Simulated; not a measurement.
```yaml
crystal:
  lattice:
    - [1.59259, 6.43637, 7.43832]
    - [-6.37035, -1.83896, 7.43832]
    - [4.77776, -4.59741, 7.43832]
  atoms:
    - { symbol: Mo, position: [0.07738, 0.69201, 0.22978] }
    - { symbol: Mo, position: [0.99989, 0.00059, 0.99984] }
    - { symbol: Mo, position: [0.15314, 0.38419, 0.46114] }
    - { symbol: Mo, position: [0.30699, 0.76772, 0.92430] }
    - { symbol: Mo, position: [0.38378, 0.46189, 0.15282] }
    - { symbol: Mo, position: [0.53757, 0.84622, 0.61385] }
    - { symbol: Mo, position: [0.76734, 0.92531, 0.30642] }
    - { symbol: Mo, position: [0.22997, 0.07815, 0.69107] }
    - { symbol: Mo, position: [0.46134, 0.15377, 0.38342] }
    - { symbol: Mo, position: [0.61390, 0.53838, 0.84530] }
    - { symbol: Mo, position: [0.69109, 0.23070, 0.07736] }
    - { symbol: Mo, position: [0.84551, 0.61459, 0.53749] }
    - { symbol: Mo, position: [0.92451, 0.30733, 0.76712] }
    - { symbol: S, position: [0.47950, 0.09587, 0.63299] }
    - { symbol: S, position: [0.40269, 0.40336, 0.40248] }
    - { symbol: S, position: [0.55585, 0.78789, 0.86397] }
    - { symbol: S, position: [0.71017, 0.17407, 0.32584] }
    - { symbol: S, position: [0.78718, 0.86483, 0.55542] }
    - { symbol: S, position: [0.94133, 0.24985, 0.01794] }
    - { symbol: S, position: [0.17328, 0.32667, 0.71001] }
    - { symbol: S, position: [0.63320, 0.48021, 0.09495] }
    - { symbol: S, position: [0.86411, 0.55632, 0.78706] }
    - { symbol: S, position: [0.01811, 0.94212, 0.24903] }
    - { symbol: S, position: [0.09517, 0.63375, 0.47926] }
    - { symbol: S, position: [0.24929, 0.01860, 0.94122] }
    - { symbol: S, position: [0.32598, 0.71072, 0.17320] }
    - { symbol: S, position: [0.33932, 0.95619, 0.49316] }
    - { symbol: S, position: [0.26269, 0.26330, 0.26246] }
    - { symbol: S, position: [0.41609, 0.64789, 0.72397] }
    - { symbol: S, position: [0.56953, 0.03295, 0.18527] }
    - { symbol: S, position: [0.64737, 0.72512, 0.41582] }
    - { symbol: S, position: [0.80110, 0.11115, 0.87799] }
    - { symbol: S, position: [0.03231, 0.18611, 0.56941] }
    - { symbol: S, position: [0.49336, 0.33995, 0.95524] }
    - { symbol: S, position: [0.72431, 0.41667, 0.64717] }
    - { symbol: S, position: [0.87810, 0.80178, 0.11033] }
    - { symbol: S, position: [0.95557, 0.49405, 0.33918] }
    - { symbol: S, position: [0.11067, 0.87870, 0.80103] }
    - { symbol: S, position: [0.18552, 0.57020, 0.03220] }
    - { symbol: Na, position: [0.83374, 0.83396, 0.83293] }
```

Spin-polarised.

Theory: DFT PBE, scalar-relativistic, plane waves, PAW.

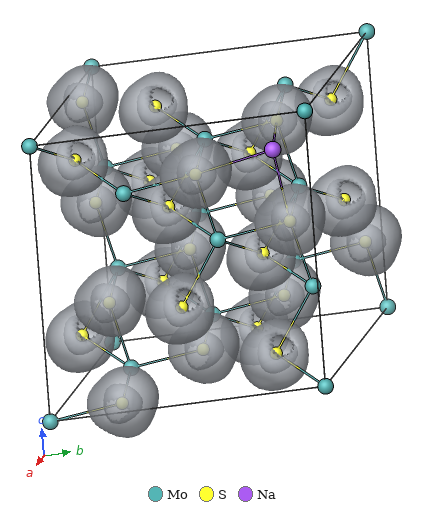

NaMo$_{13}$S$_{26}$ (cell with a defect). Isosurface of the ELF at 0.75 (grey), seen slightly off an axis. Only the valence region is drawn (cores and ρ < 0.01 e/Å³ removed). Sticks mark near contacts.

In a PAW calculation such maps are meaningful between the atoms, not at the nuclei.

Q: What do the ELF domains correspond to?

A: The surface consists of 26 regions wrapped around S (the valence shell of each), counted in one cell of 40 atoms. Any copies at cell faces, edges or corners count once.

Values along the shortest contacts:
Mo–S (2.41 Å): the ELF peaks at about 0.85 in the valence shell of S, 0.8 Å from its nucleus, and is about 0.45 at the midpoint. Na–S (2.84 Å): the ELF peaks at about 0.90 in the valence shell of S, 0.9 Å from its nucleus, and falls to about 0 next to Na; a closed-shell, largely ionic contact.

Time and hardware: the PBE relaxation behind this (40 atoms in its input) took 6.5 min of wall time on 4 threads of Intel Xeon Platinum 8488C (Sapphire Rapids), with a peak memory of 3.9 GiB. The command was `dft run input.yaml --threads 4 --pin off --max-ram 10240MiB --backend cpu --events-out ev --progress --plain --runs-dir out`. The host was shared, and the program was a development build.
